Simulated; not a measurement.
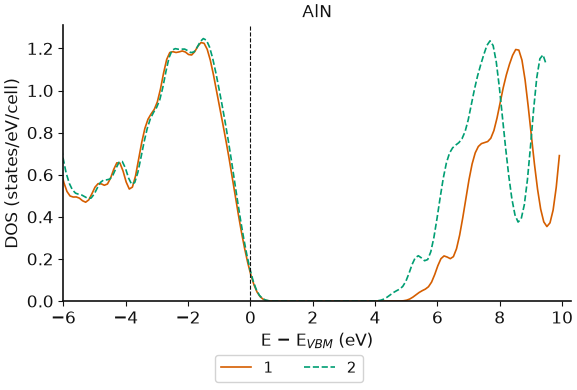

Total densities of states of rocksalt AlN, space group Fm-3m, 2 atoms in the primitive cell (cubic a = 4.069 Å), by two methods on the same cell. The DOS curves are built from the levels of the k mesh with Gaussians 0.55 eV wide, which also blur the band edges; ripples of that width can come from the mesh. Each is counted from its own valence-band top.

> Which curve is which? The methods: r2SCAN, PBE.

1 is r2SCAN; 2 is PBE. r2SCAN gives a gap of 5.29 eV and PBE gives a gap of 4.44 eV.

Settings. r2SCAN: all-electron LAPW, no spin polarisation, no spin-orbit coupling, 11×11×11 k mesh, Fermi-Dirac smearing of 0.05 eV. PBE: all-electron LAPW, no spin polarisation, no spin-orbit coupling, 11×11×11 k mesh, Fermi-Dirac smearing of 0.05 eV.

Gaps are the smallest over all k points computed. The cell is at −6 GPa in r2SCAN and 0 GPa in PBE. The mesh misses the band edges, which the band path finds closer together. LDA, GGA and most meta-GGA functionals understate gaps. The usual form of AlN is wurtzite.

Wall times with 2 atoms in the input: PBE band structure, 3.8 s; r2SCAN band structure, 5.5 s. They ran on one thread of Intel Xeon 6975P-C (Granite Rapids). The times give a sense of scale, and aren't a controlled comparison. The hosts were shared, so the times are rough. The program was a development build.
